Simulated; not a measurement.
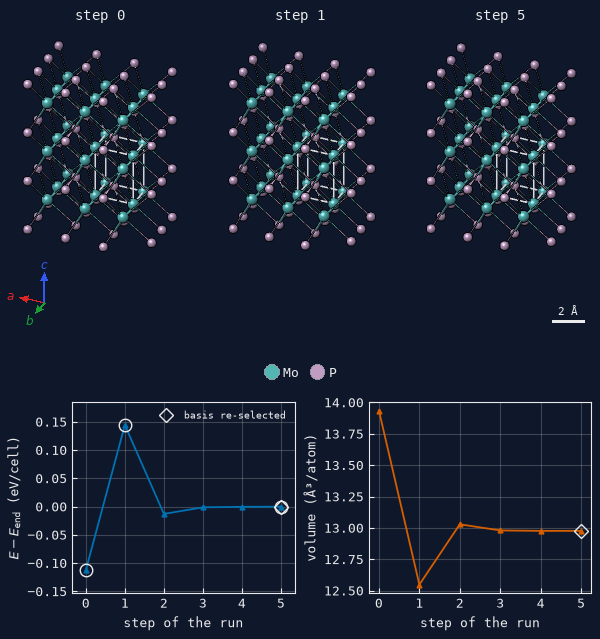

Frames of a relaxation of solid MoP (set up in P-6m2), marked on the history of the run. A ball-and-stick model of the cell of the calculation, repeated 2 × 2 × 2 with one cell outlined, seen from a free direction.

Case: relaxed at 20 GPa.

These are results of DFT LDA, scalar-relativistic, plane waves, PAW, not measurements. Set-up: plane-wave cutoff 420 eV; k-point mesh 18 × 18 × 14; occupations fermi dirac; smearing width 0.15 eV; target pressure 20 GPa; no spin polarisation; cell and atoms relaxed; force threshold 0.001 eV/Å; at most 60 steps.

> What happens along the run?

The atoms keep their places relative to the cell (all moves are under 0.005 Å). Cell: a = b 3.194 → 3.102 Å (−2.9 %), c 3.155 → 3.114 Å (−1.3 %). Volume −6.9 %. Near-neighbour distances that change, for instance: Mo–P 2.427 → 2.373 Å. The space group stays P-6m2 (No. 187). The energy rises by 0.112 eV per cell of the calculation in 4 accepted moves (5 points after the start). With the target pressure of 20 GPa, the enthalpy E + pV changes by −0.127 eV per cell of the calculation. All forces vanish by symmetry, so only the cell relaxes. The pressure goes from 0.00 to 19.98 GPa. At 1 point the geometry stayed and the basis and grid were re-selected for the new cell (energy shift of 0.3 meV per cell of the calculation at most each time). From step 0 to 1: volume −10.0 %, energy +0.257 eV per cell of the calculation. From step 1 to 5: volume +3.4 %, energy −0.144 eV per cell of the calculation.

Time and hardware: the LDA cell relaxation behind this (2 atoms in its input) took 75 s of wall time on one thread of Intel Xeon Platinum 8259CL (Skylake/Cascade Lake), with a peak memory of 0.47 GiB. The command was `dft run input.yaml --threads 1 --pin off --max-ram 3072MiB --backend cpu --events-out ev --progress --plain --runs-dir out`. The host was shared, so the time is rough. The program was a development build.
